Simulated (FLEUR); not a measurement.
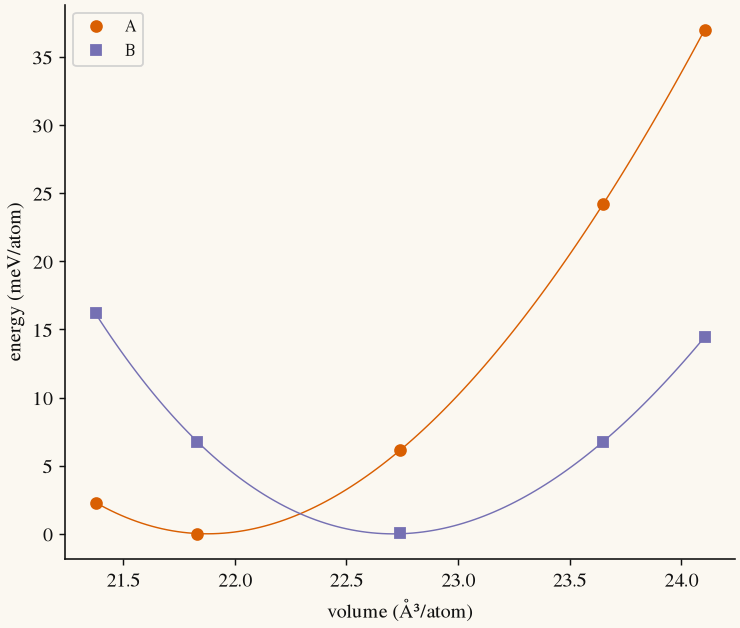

The figure compares two calculations of the energy against volume, each curve from its own zero. The first is for MgS, space group F-43m (No. 216).

The cell holds 2 atoms.

Computed with FLEUR MaX-R8.1 (later development tree): all-electron LAPW DFT, no spin polarisation; energies at scaled volumes of the given cell, shape and fractions fixed, counted from the fit's minimum, third-order Birch-Murnaghan fit. Level: LDA.

k mesh 8×8×8; occupations Fermi–Dirac; smearing width 0.05 eV; potentials all electron; program settings basis FLAPW, kmax 4.71 1/bohr.

In the second, the level changes from LDA to r2SCAN.

### Which of A and B is the second calculation, and what did the change do?

B. The equilibrium volume rises from 21.88 to 22.71 Å³/atom (+3.8 %) and the bulk modulus falls from 61.6 to 59.7 GPa (−3.1 %).

V0 and the bulk modulus come from third-order Birch–Murnaghan fits.
